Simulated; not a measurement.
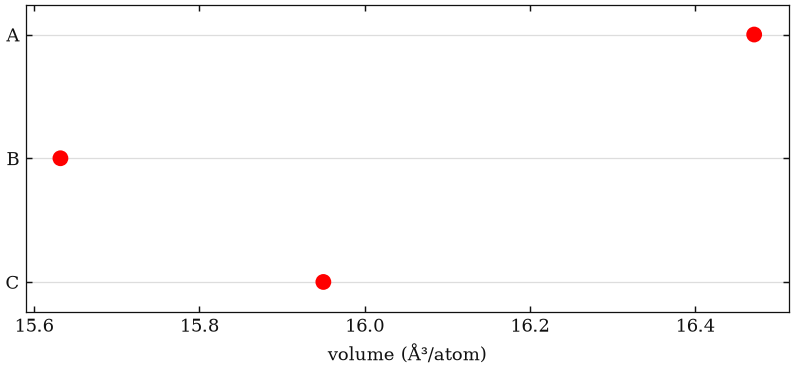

The picture above shows the volume by functional for YSi₂Rh₂, space group I4/mmm (No. 139). The labels are replaced by letters. In alphabetical order the cases are: LDA; PBE; PBE+D3(BJ).

The cell holds 5 atoms.

Calculation: volume and cell lengths of one structure relaxed by several density functionals; plane waves with PAW datasets, Γ-centred k mesh. All runs: no spin polarisation.

- occupations: Gaussian
- smearing width: 0.1 eV

The space group named is that of the starting cell.

Which letter stands for which functional?

Answer. A: PBE (16.5 Å³/atom); B: LDA (15.6 Å³/atom); C: PBE+D3(BJ) (15.9 Å³/atom).

Run times: 3 of the runs behind this (inputs of 5 atoms) needed 2.1 to 2.9 min of wall time each, on one thread of Arm Neoverse V1. The hosts were shared, and the program was a development build.
